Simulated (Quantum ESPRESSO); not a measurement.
# ZrO₂: single-point calculation (part 2 of 2)

Continued. System: ZrO₂ (Pnma, 12 atoms in the cell). Method: Kohn-Sham DFT of a periodic cell, LDA, GBRV 1.5 LDA, no spin polarisation (Quantum ESPRESSO 7.5); cutoff 612.26 eV, 3×7×4 k-mesh, fermi-dirac of 0.05 eV. The structure derives from a Materials Project entry. The volume is scaled by 1.02.

Geometry of the input (Å; fractional positions):
```
7.7169  0.0000  0.0000
0.0000  3.4706  0.0000
0.0000  0.0000  5.4618
Zr 0.1696  0.7500  0.8560
Zr 0.6696  0.7500  0.6440
Zr 0.3304  0.2500  0.3560
Zr 0.8304  0.2500  0.1440
O  0.8900  0.7500  0.8916
O  0.6434  0.2500  0.8691
O  0.1434  0.2500  0.6309
O  0.3900  0.7500  0.6084
O  0.6100  0.2500  0.3916
O  0.8566  0.7500  0.3691
O  0.3566  0.7500  0.1309
O  0.1100  0.2500  0.1084
```

The program's output, continued:
```
   -37.7920 -37.7752 -37.7554 -37.7465 -16.3610 -16.2896 -16.2491 -16.2335
   -16.0944 -16.0619 -15.9671 -15.8876 -15.8572 -15.8234 -15.8025 -15.7764
    -6.9711  -6.3719  -6.1605  -6.1404  -6.1246  -6.0346  -5.7467  -5.7452
     4.8997   5.0723   5.5121   5.5319   5.8460   5.8582   5.8689   6.5381
     6.5557   6.5889   6.8953   7.2182   7.6786   7.7730   7.8687   7.9513
     8.1419   8.5262   8.5923   8.7707   8.8421   9.0219   9.0752   9.3531
    13.5939  13.8137  14.0780  14.1350  14.5336  14.9204  15.0330  15.1895
    15.3584  15.8568  16.0225  16.4030  16.6441  16.8847

          k = 0.0000 0.6353 0.3532 (  5044 PWs)   bands (ev):

   -37.7868 -37.7709 -37.7609 -37.7506 -16.3468 -16.2753 -16.2655 -16.2583
   -16.1378 -16.0216 -16.0059 -15.8509 -15.8486 -15.8230 -15.8047 -15.7652
    -6.8983  -6.4753  -6.1337  -6.1001  -6.0531  -6.0484  -5.8227  -5.7806
     5.0502   5.1808   5.4524   5.5908   5.7808   6.0966   6.1184   6.3927
     6.6543   6.7702   6.8869   7.1077   7.3886   7.6565   7.7917   8.0580
     8.1193   8.4023   8.5473   8.7150   8.7668   8.8877   9.0547   9.1805
    13.5688  13.7312  13.9056  14.3052  14.6513  14.7605  14.9769  14.9776
    15.7209  15.8363  16.0850  16.1357  16.8542  16.8833

          k = 0.0000 0.6353-0.7064 (  5030 PWs)   bands (ev):

   -37.7740 -37.7740 -37.7606 -37.7606 -16.3174 -16.3174 -16.2426 -16.2426
   -16.1517 -16.1517 -15.8789 -15.8789 -15.8249 -15.8249 -15.7864 -15.7864
    -6.7015  -6.7015  -6.0888  -6.0888  -5.9664  -5.9664  -5.9080  -5.9080
     5.2322   5.2322   5.6195   5.6195   5.9203   5.9203   6.3627   6.3627
     6.8774   6.8774   6.9302   6.9302   7.4099   7.4099   7.6259   7.6259
     8.4234   8.4234   8.5857   8.5857   8.6474   8.6474   9.0359   9.0359
    13.5519  13.5519  14.0888  14.0888  14.7262  14.7262  14.9183  14.9183
    15.7802  15.7802  16.1998  16.1998  16.9081  16.9081

          k = 0.0000 0.9529 0.0000 (  5036 PWs)   bands (ev):

   -37.7692 -37.7606 -37.7535 -37.7529 -16.4435 -16.4065 -16.3186 -16.2658
   -16.0736 -16.0244 -15.9082 -15.9001 -15.8918 -15.8848 -15.8694 -15.8563
    -6.6637  -6.5072  -6.2621  -6.2172  -6.0508  -5.8436  -5.7611  -5.6203
     4.4901   4.6043   5.7133   5.8975   6.1871   6.1878   6.2115   6.3796
     6.7698   7.0351   7.1074   7.1244   7.5201   7.6519   7.7591   7.9143
     8.2068   8.2998   8.3309   8.6409   8.9114   9.0902   9.2538   9.4502
    13.7202  13.9739  14.1519  14.5168  14.5467  14.6606  14.6861  14.9260
    15.5154  15.9814  16.0043  16.4175  16.4468  16.7409

          k = 0.0000 0.9529 0.3532 (  5050 PWs)   bands (ev):

   -37.7671 -37.7592 -37.7565 -37.7533 -16.4399 -16.4170 -16.3606 -16.3201
   -16.0997 -15.9897 -15.9363 -15.8987 -15.8735 -15.8499 -15.8334 -15.8138
    -6.7329  -6.6267  -6.1786  -6.1413  -5.9756  -5.8363  -5.7779  -5.6724
     4.7333   4.8383   5.6940   5.7826   5.9908   6.1101   6.3032   6.5081
     6.7524   6.9006   7.0138   7.2502   7.4073   7.4748   7.9787   8.1375
     8.1948   8.2024   8.3335   8.6055   8.8690   8.8801   9.1699   9.3477
    13.6904  13.8423  14.0906  14.3761  14.7136  14.7632  14.8209  14.9548
    15.6806  15.8915  16.1192  16.2690  16.4772  16.5193

          k = 0.0000 0.9529-0.7064 (  5068 PWs)   bands (ev):

   -37.7620 -37.7620 -37.7560 -37.7560 -16.4342 -16.4342 -16.3763 -16.3763
   -16.0758 -16.0758 -15.8832 -15.8832 -15.8409 -15.8409 -15.8006 -15.8006
    -6.7496  -6.7496  -6.1057  -6.1057  -5.8343  -5.8343  -5.7891  -5.7891
     5.2698   5.2698   5.4451   5.4451   5.9448   5.9448   6.2575   6.2575
     6.9974   6.9974   7.1449   7.1449   7.5205   7.5205   7.7675   7.7675
     8.3111   8.3111   8.5114   8.5114   8.8640   8.8640   9.0803   9.0803
    13.6242  13.6242  14.2557  14.2557  14.8976  14.8976  14.9009  14.9009
    15.8176  15.8176  16.1921  16.1921  16.3988  16.3988

          k = 0.3333 0.0000 0.0000 (  5001 PWs)   bands (ev):

   -37.8156 -37.8039 -37.7583 -37.7506 -16.4668 -16.4345 -16.1444 -16.0721
   -15.9564 -15.8605 -15.8589 -15.8328 -15.7503 -15.7329 -15.7215 -15.7007
    -7.3913  -6.9894  -6.3479  -6.1919  -5.9406  -5.8961  -5.6424  -5.6004
     4.9775   5.2068   5.3068   5.3632   5.4630   5.4752   5.5650   6.0703
     6.5493   6.8307   7.1904   7.2462   7.5589   7.6624   7.8393   8.2523
     8.4947   8.6962   8.7142   8.7592   8.7896   8.9306   9.0063   9.1267
    13.6303  13.9218  14.0308  14.0901  14.1233  14.2763  15.2335  15.3930
    15.6552  15.8155  15.8585  16.2561  16.2903  16.6635

          k = 0.3333 0.0000 0.3532 (  5003 PWs)   bands (ev):

   -37.8081 -37.7974 -37.7655 -37.7576 -16.4255 -16.3641 -16.1498 -16.1087
   -15.9645 -15.9160 -15.8408 -15.8168 -15.7645 -15.7429 -15.7387 -15.7184
    -7.2212  -6.8972  -6.4072  -6.3231  -5.9713  -5.8599  -5.7477  -5.5960
     5.0672   5.4933   5.5273   5.5359   5.6040   5.6187   5.7300   6.0634
     6.5759   6.6788   6.7409   6.9717   7.6498   7.7386   7.8624   8.0099
     8.1947   8.3636   8.5814   8.6430   8.7974   8.8337   9.1107   9.1538
    13.8467  13.9817  13.9870  14.1401  14.2472  14.2710  14.9700  15.3529
    15.4325  16.0821  16.1530  16.3530  16.5382  16.6375

          k = 0.3333 0.0000-0.7064 (  5018 PWs)   bands (ev):

   -37.7924 -37.7924 -37.7719 -37.7719 -16.3060 -16.3060 -16.1912 -16.1912
   -15.9584 -15.9584 -15.8033 -15.8033 -15.7715 -15.7715 -15.7544 -15.7544
    -6.8589  -6.8589  -6.5370  -6.5370  -5.9418  -5.9418  -5.6855  -5.6855
     5.3969   5.3969   5.7088   5.7088   5.9825   5.9825   6.0742   6.0742
     6.3121   6.3121   6.8976   6.8976   7.3282   7.3282   7.7536   7.7536
     7.8577   7.8577   8.7492   8.7492   8.9125   8.9125   9.0646   9.0646
    13.9725  13.9725  14.3302  14.3302  14.3787  14.3787  14.6626  14.6626
    15.6013  15.6013  16.3310  16.3310  17.0294  17.0294

          k = 0.3333 0.3176 0.0000 (  5027 PWs)   bands (ev):

   -37.8078 -37.7971 -37.7560 -37.7493 -16.4131 -16.3854 -16.1804 -16.0930
   -16.0074 -15.9094 -15.9012 -15.8691 -15.7894 -15.7700 -15.7617 -15.7340
    -7.2051  -6.8064  -6.2942  -6.1145  -6.0055  -5.9669  -5.7210  -5.6692
     5.1317   5.2191   5.4099   5.4253   5.6051   5.6150   5.9192   6.1260
     6.1669   6.7787   6.9506   7.2726   7.4550   7.5065   7.7736   7.9189
     8.4225   8.6691   8.8311   8.9558   8.9866   9.0050   9.0495   9.0963
    13.5698  13.7669  14.0697  14.1611  14.4315  14.4892  15.2395  15.4336
    15.5314  15.7659  15.8746  16.3224  16.6692  16.7044

          k = 0.3333 0.3176 0.3532 (  5027 PWs)   bands (ev):

   -37.8010 -37.7913 -37.7625 -37.7555 -16.3792 -16.3299 -16.1521 -16.1448
   -16.0222 -15.9762 -15.8905 -15.8569 -15.7951 -15.7882 -15.7583 -15.7336
    -7.0582  -6.7319  -6.3243  -6.2254  -6.0391  -5.9411  -5.8042  -5.6802
     5.1587   5.3766   5.4891   5.6044   5.7321   5.8061   6.0813   6.2051
     6.2497   6.6626   6.8324   7.0072   7.4017   7.5757   7.9421   8.0509
     8.1072   8.3499   8.4154   8.5288   8.8791   8.9990   9.1436   9.1917
    13.6634  13.8090  14.0016  14.2478  14.4482  14.6098  14.9099  15.1303
    15.7114  15.9569  16.1793  16.2313  16.6405  16.7620

          k = 0.3333 0.3176-0.7064 (  5030 PWs)   bands (ev):

   -37.7868 -37.7868 -37.7683 -37.7683 -16.2784 -16.2784 -16.1947 -16.1947
   -16.0291 -16.0291 -15.8744 -15.8744 -15.7800 -15.7800 -15.7635 -15.7635
    -6.7412  -6.7412  -6.3968  -6.3968  -6.0116  -6.0116  -5.7632  -5.7632
     5.3589   5.3589   5.6503   5.6503   6.0728   6.0728   6.1464   6.1464
     6.5410   6.5410   6.8139   6.8139   7.5632   7.5632   7.7054   7.7054
     7.9200   7.9200   8.2999   8.2999   8.8806   8.8806   9.2187   9.2187
    13.7824  13.7824  14.1588  14.1588  14.5776  14.5776  14.8198  14.8198
    15.7783  15.7783  16.2388  16.2388  17.0588  17.0589

          k = 0.3333 0.6353 0.0000 (  5043 PWs)   bands (ev):

   -37.7886 -37.7805 -37.7520 -37.7480 -16.3094 -16.2811 -16.2603 -16.1917
   -16.1853 -16.1059 -15.9240 -15.8973 -15.8375 -15.8211 -15.8048 -15.7890
    -6.7954  -6.4068  -6.3038  -6.1901  -6.0970  -6.0173  -5.7507  -5.7505
     5.0386   5.3625   5.3895   5.6227   5.8764   5.9481   6.1111   6.3223
     6.3294   6.4432   6.6443   7.0664   7.5782   7.5924   8.0052   8.0973
     8.2222   8.4784   8.5721   8.6956   8.9147   9.0879   9.1669   9.3593
    13.6186  13.7272  14.2349  14.2357  14.6635  14.8642  15.0691  15.1681
    15.4316  15.6936  16.1649  16.4522  16.6966  16.8413

          k = 0.3333 0.6353 0.3532 (  5032 PWs)   bands (ev):

   -37.7838 -37.7765 -37.7567 -37.7522 -16.3277 -16.2940 -16.2421 -16.2086
   -16.1652 -16.1146 -15.9472 -15.8840 -15.8281 -15.8243 -15.7962 -15.7755
    -6.7350  -6.4348  -6.2845  -6.1666  -6.0764  -6.0332  -5.8058  -5.7925
     5.2046   5.3514   5.4750   5.5424   5.8804   6.1287   6.2508   6.2706
     6.5267   6.6009   6.7552   7.0969   7.3904   7.6001   7.8545   8.0460
     8.1429   8.3303   8.4353   8.5277   8.6874   8.9613   9.1618   9.3174
    13.6073  13.7779  14.0007  14.2769  14.7405  14.8482  14.8925  15.0661
    15.7604  15.8602  16.1755  16.3401  16.8067  16.8271

          k = 0.3333 0.6353-0.7064 (  5050 PWs)   bands (ev):

   -37.7738 -37.7738 -37.7608 -37.7608 -16.3103 -16.3103 -16.2517 -16.2517
   -16.1240 -16.1240 -15.9258 -15.9258 -15.8046 -15.8046 -15.7873 -15.7873
    -6.5793  -6.5793  -6.2029  -6.2029  -6.0261  -6.0261  -5.8646  -5.8646
     5.3633   5.3633   5.5677   5.5677   6.0113   6.0113   6.3054   6.3054
     6.8766   6.8766   6.9712   6.9712   7.3487   7.3487   7.7788   7.7788
     8.1740   8.1740   8.3195   8.3195   8.6278   8.6278   9.2440   9.2440
    13.6318  13.6318  14.0634  14.0634  14.7818  14.7818  15.0396  15.0396
    15.8930  15.8930  16.2415  16.2415  16.9410  16.9411

          k = 0.3333 0.9529 0.0000 (  5030 PWs)   bands (ev):

   -37.7673 -37.7631 -37.7529 -37.7528 -16.4063 -16.3699 -16.3417 -16.2988
   -16.0806 -16.0632 -15.9196 -15.9171 -15.8801 -15.8685 -15.8564 -15.8440
    -6.5371  -6.4259  -6.3261  -6.2841  -6.0054  -5.8689  -5.8055  -5.6931
     4.7429   4.9386   5.3657   5.6834   5.9862   6.0894   6.1764   6.3738
     6.7896   6.9044   7.3618   7.3845   7.4303   7.6558   7.8528   8.0922
     8.2059   8.2241   8.5090   8.5263   8.7993   9.0862   9.1098   9.3295
    13.8179  13.9474  14.2891  14.4834  14.6103  14.6625  14.7290  14.8793
    15.7138  15.9258  16.2762  16.3740  16.6111  16.9159

          k = 0.3333 0.9529 0.3532 (  5039 PWs)   bands (ev):

   -37.7655 -37.7618 -37.7551 -37.7537 -16.4184 -16.3928 -16.3781 -16.3434
   -16.0749 -16.0061 -15.9509 -15.8945 -15.8658 -15.8560 -15.8307 -15.8246
    -6.5922  -6.5086  -6.3100  -6.2701  -5.9270  -5.8435  -5.7928  -5.7156
     4.9599   5.1245   5.4829   5.7389   5.8285   5.9874   6.1708   6.3128
     6.8941   7.0252   7.1893   7.4226   7.4607   7.6478   7.6811   8.0674
     8.1575   8.2207   8.3662   8.4679   8.7613   9.0226   9.0634   9.2815
    13.7898  13.9659  14.0471  14.2730  14.7945  14.8387  14.8561  14.9808
    15.7957  15.9532  16.2425  16.4006  16.4674  16.6242

          k = 0.3333 0.9529-0.7064 (  5044 PWs)   bands (ev):

   -37.7615 -37.7615 -37.7565 -37.7565 -16.4238 -16.4238 -16.3923 -16.3923
   -16.0327 -16.0327 -15.9134 -15.9134 -15.8400 -15.8400 -15.8109 -15.8109
    -6.6038  -6.6038  -6.2872  -6.2872  -5.8099  -5.8099  -5.7858  -5.7858
     5.4247   5.4247   5.5205   5.5205   5.8769   5.8769   6.0637   6.0637
     7.1715   7.1715   7.3027   7.3027   7.4384   7.4384   7.7637   7.7637
     8.1206   8.1206   8.3104   8.3104   8.8910   8.8910   9.1465   9.1465
    13.7625  13.7625  14.1262  14.1262  14.9109  14.9109  15.0512  15.0512
    15.9026  15.9026  16.2576  16.2576  16.4705  16.4706

     the Fermi energy is    10.7207 ev

!    total energy              =    -657.42109552 Ry
     estimated scf accuracy    <          5.2E-10 Ry
     smearing contrib. (-TS)   =      -0.00000000 Ry
     internal energy E=F+TS    =    -657.42109552 Ry

     The total energy is F=E-TS. E is the sum of the following terms:
     one-electron contribution =    -154.21452973 Ry
     hartree contribution      =     130.29067963 Ry
     xc contribution           =    -128.65208974 Ry
     ewald contribution        =    -504.84515568 Ry

     convergence has been achieved in  12 iterations

     negative rho (up, down):  2.561E-01 0.000E+00

     Forces acting on atoms (cartesian axes, Ry/au):

     atom    1 type  1   force =     0.00190681   -0.00000000    0.00244388
     atom    2 type  1   force =     0.00190681   -0.00000000   -0.00244388
     atom    3 type  1   force =    -0.00190681    0.00000000    0.00244388
     atom    4 type  1   force =    -0.00190681    0.00000000   -0.00244388
     atom    5 type  2   force =    -0.00128843    0.00000000    0.00482502
     atom    6 type  2   force =     0.01671736   -0.00000000   -0.00579960
     atom    7 type  2   force =     0.01671736   -0.00000000    0.00579960
     atom    8 type  2   force =    -0.00128843    0.00000000   -0.00482502
     atom    9 type  2   force =     0.00128843   -0.00000000    0.00482502
     atom   10 type  2   force =    -0.01671736    0.00000000   -0.00579960
     atom   11 type  2   force =    -0.01671736    0.00000000    0.00579960
     atom   12 type  2   force =     0.00128843    0.00000000   -0.00482502

     Total force =     0.037291     Total SCF correction =     0.000025

     Computing stress (Cartesian axis) and pressure

     negative rho (up, down):  2.561E-01 0.000E+00
          total   stress  (Ry/bohr**3)                   (kbar)     P=     -120.75
  -0.00077722   0.00000000   0.00000000         -114.33        0.00        0.00
   0.00000000  -0.00084587   0.00000000            0.00     -124.43        0.00
   0.00000000   0.00000000  -0.00083944            0.00        0.00     -123.49

=------------------------------------------------------------------------------=
   JOB DONE.
=------------------------------------------------------------------------------=
```

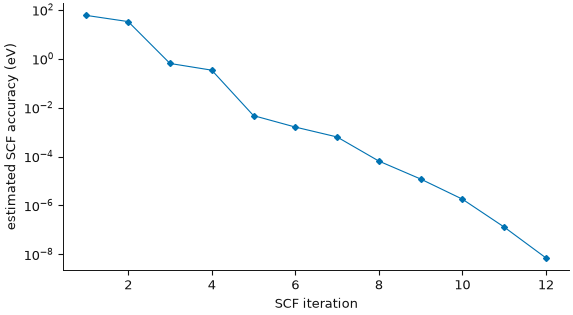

Figure 1. Convergence of the self-consistent field: estimated SCF accuracy against the iteration. The field takes 12 iterations in all.

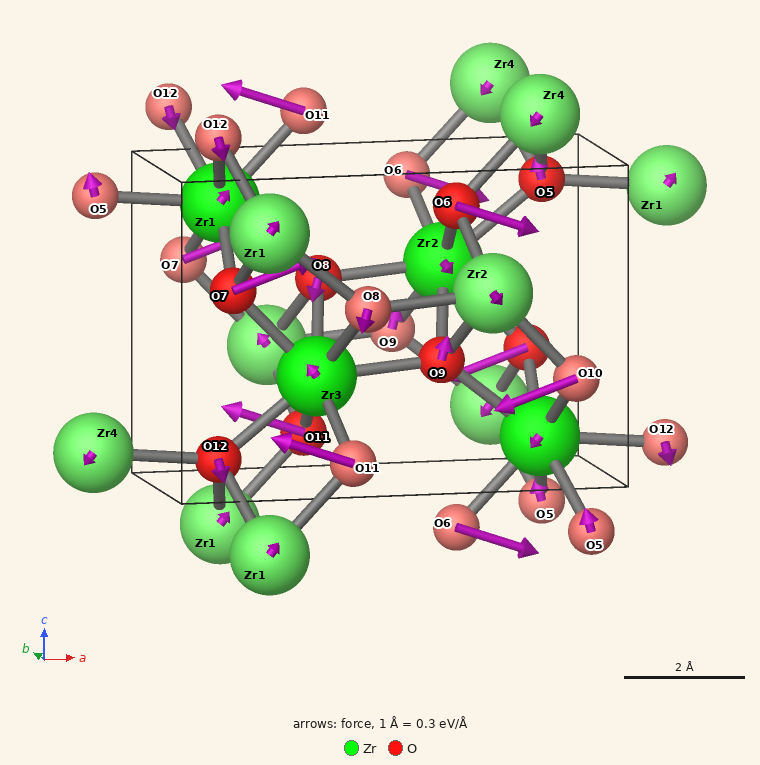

Figure 2. Forces on the atoms as pink arrows (ball-and-stick view of the cell of the calculation, seen slightly off an axis; neighbours outside the cell are drawn fainter; atoms are numbered from 1 in the order of the input). The largest act on O6, O7, O10, O11 (0.45 eV/Å). The geometry is not a stationary point of this energy.

Summary:

```csv
quantity,value
outcome,converged
space group (tolerance 0.01 Å),Pnma (62)
electrons treated,96
free energy,−8944.6697 eV
Fermi energy,10.721 eV
gap on the k-point mesh,4.00 eV
pressure,−12.08 GPa
largest force (length of the vector),0.455 eV/Å
wall time,90 s (CPU time 3 min)
peak memory,0.68 GiB
```

Notes:

Notes on the run: negative rho. The cell is under a tension of 12.1 GPa at this level, so it is not at its equilibrium volume.

Hardware used: 2 MPI ranks of Arm Neoverse V2. The host was shared with other jobs.
